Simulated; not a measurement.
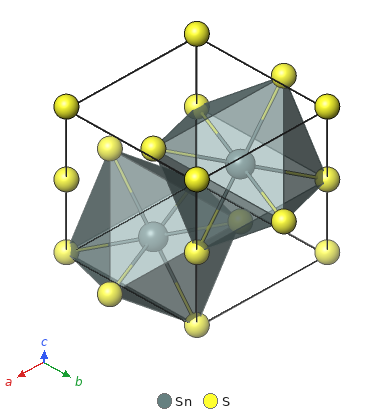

Drawn in the polyhedral manner and seen along [111]. Lines trace the edges of the conventional unit cell. A few atoms beyond the faces are included.

The lattice constants are a = 3.70 Å, b = 3.70 Å, c = 13.97 Å, α = 90.00°, β = 90.00°, γ = 120.00°.

Connected in the drawing: S–Sn up to 3.17 Å (cut-off distances).

The composition is SnS2.

To which atoms is each Sn bonded?

Answer. Each Sn has six S in an octahedral arrangement at about 2.6 Å.

What is the topology of the bonding, in broad terms?

Answer. The contacts within bonding distance build SnS2 layers parallel to (001).

How are the polyhedra built and linked?

Answer. The polyhedra are SnS6 octahedra; they share edges.

The structure was taken from a structure listed in the Materials Project. Earlier steps of the study may have refined or changed the cell and positions. It went into a calculation with the program.

The PBE phonon run behind this needed 2.4 min of wall time on 2 threads of Intel Xeon 6975P-C (Granite Rapids), with a peak memory of 2.1 GiB. The host was shared with other jobs. The program was a development build.
